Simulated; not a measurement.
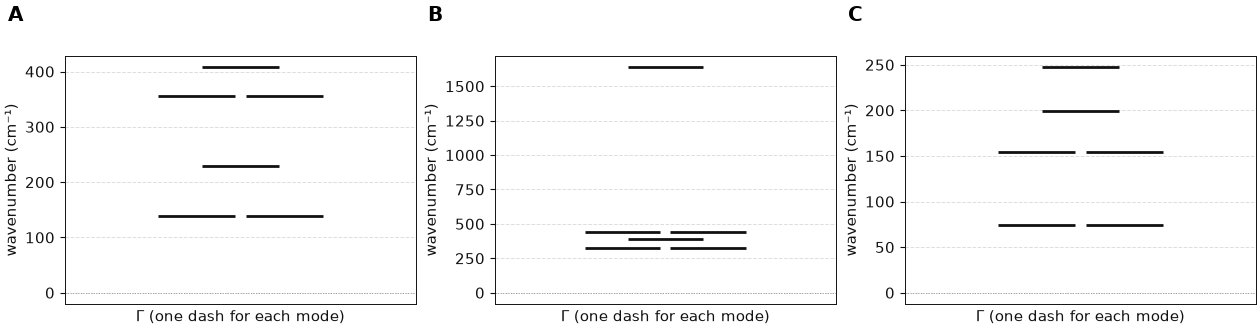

Each panel shows the zone-centre optical phonon frequencies (the three acoustic modes are left out) for one of these solids: Ga₂Cu, P4/mmm (No. 123), 14.8 Å³/atom; Y₂C, R-3m (No. 166), 21.9 Å³/atom; YC₂, I4/mmm (No. 139), 13.7 Å³/atom.

Calculation: harmonic phonon frequencies at the zone centre with atoms at rest in the given cell, without the long-range term of polar modes, the three translations left out, imaginary frequencies are negative; plane waves with PAW datasets, Γ-centred k mesh. Level: PBEsol, no spin polarisation.

Which panel belongs to which solid?

Answer. A is Y₂C (modes from 138.8 to 408.1 cm⁻¹); B is YC₂ (modes from 325.2 to 1639.3 cm⁻¹); C is Ga₂Cu (modes from 73.8 to 247.5 cm⁻¹).

For Ga₂Cu, limits of the calculation: metal sensitive to the k mesh.

For Y₂C, limits of the calculation: a known weakness of the program can leave such a cell on a higher state; metal sensitive to the k mesh.

For YC₂, limits of the calculation: metal sensitive to the k mesh.

Cost: 3 timed runs behind this (PBEsol phonon) took 2.6 to 5.7 min of wall time each, on one thread of Arm Neoverse V2. Launch command: `dft run input.yaml --threads 1 --pin off --max-ram 3072MiB --backend cpu --events-out ev --progress --plain --runs-dir out`. The hosts were shared, so the times are rough. The program was a development build.
